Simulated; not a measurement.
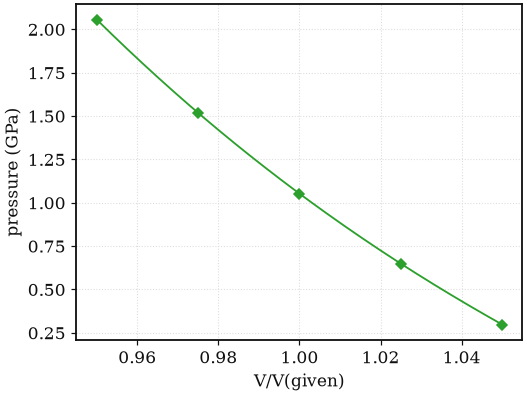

Plotted: pressure against V/V(given) for CsBr, space group Pm-3m (No. 221).

Structure:
```cif
data_structure
_symmetry_space_group_name_H-M 'P 1'
_symmetry_Int_Tables_number 1
_cell_length_a 4.2860
_cell_length_b 4.2860
_cell_length_c 4.2860
_cell_angle_alpha 90.000
_cell_angle_beta 90.000
_cell_angle_gamma 90.000
_cell_volume 78.73
loop_
_atom_site_label
_atom_site_type_symbol
_atom_site_fract_x
_atom_site_fract_y
_atom_site_fract_z
_atom_site_occupancy
Cs1 Cs 0.00000 0.00000 0.00000 1
Br1 Br 0.50000 0.50000 0.50000 1
```

Computed with an electronic-structure code: periodic Kohn-Sham DFT of a crystal at fixed atoms, scaled to the stated factor times the given cell; pressure positive in compression. Level: PBE.

method frozen-core PAW; relativity scalar; k mesh 6×6×6; occupations Fermi–Dirac; smearing width 0.03 eV; wave cutoff 420 eV; PAW set soft_2.

V(given) is 39.37 Å³/atom.

**Read off the course of the pressure.**

It falls from 2.057 GPa at V/V(given) 0.950 to 0.298 GPa at 1.050.

Note: no spin-orbit coupling on heavy atoms; the volumes run don't bracket the minimum of the energy, so any equilibrium value is extrapolated.

The computed values:

```
V/V(given)  pressure (GPa)
     0.950           2.057
     0.975           1.519
     1.000           1.053
     1.025           0.649
     1.050           0.298
```

Run times: 5 timed runs behind this (inputs of 2 atoms) needed 2.7 to 12 s of wall time each (median 3.2 s), on one thread of Arm Neoverse V2. Launch command: `dft run input.yaml --threads 1 --pin off --max-ram 2048MiB --backend cpu --events-out ev --progress --plain --runs-dir out`. The hosts were shared, and the program was a development build.
